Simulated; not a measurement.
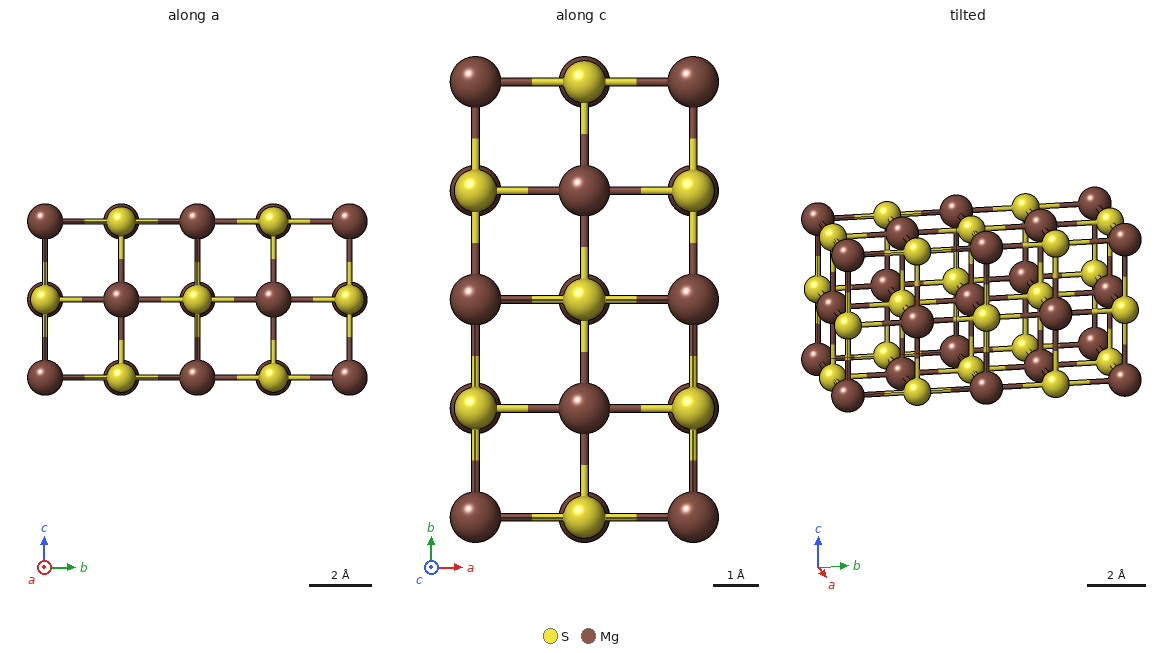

Structure drawing (ball-and-stick), viewed along the a axis, along the c axis and slightly off an axis. One drawn cell (a repeat of the simulation cell) is drawn solid; the view covers 1×2×1 cells. Cell: a = 4.943 Å, b = 4.943 Å, c = 5.073 Å, α = 90.00°, β = 90.00°, γ = 90.00°.

The structure is one of MgS. Strictly the space group is I4/mmm (No. 139, within 0.01 Å). It is a distorted form of a face-centred cubic structure, space group Fm-3m (No. 225) within 0.25 Å: rock salt (NaCl type). Cell content 4 Mg, 4 S; Z = 4. Around each S lie six Mg in an octahedral arrangement at about 2.5 Å. Mg bonds to six S in an octahedral arrangement at about 2.5 Å. The bonds build a three-dimensional framework.

The structure was taken from a structure as deposited in the Crystallography Open Database. The cell was then strained or its atoms displaced on purpose. The program was used for an electronic-structure calculation on it.

At this level of theory the run's own cell isn't at rest (compressed, at 12 GPa), so its distances can differ from those at equilibrium, the more so the softer the solid.

Cost: the PBEsol single point behind this (2 atoms in its input) took 2.8 s (wall time) on one thread of Arm Neoverse N1, with a peak memory of 0.28 GiB. Launch command: `dft run input.yaml --threads 1 --pin off --max-ram 2560MiB --backend cpu --events-out ev --progress --plain --runs-dir out`. The host was shared with other jobs. The program was a development build.
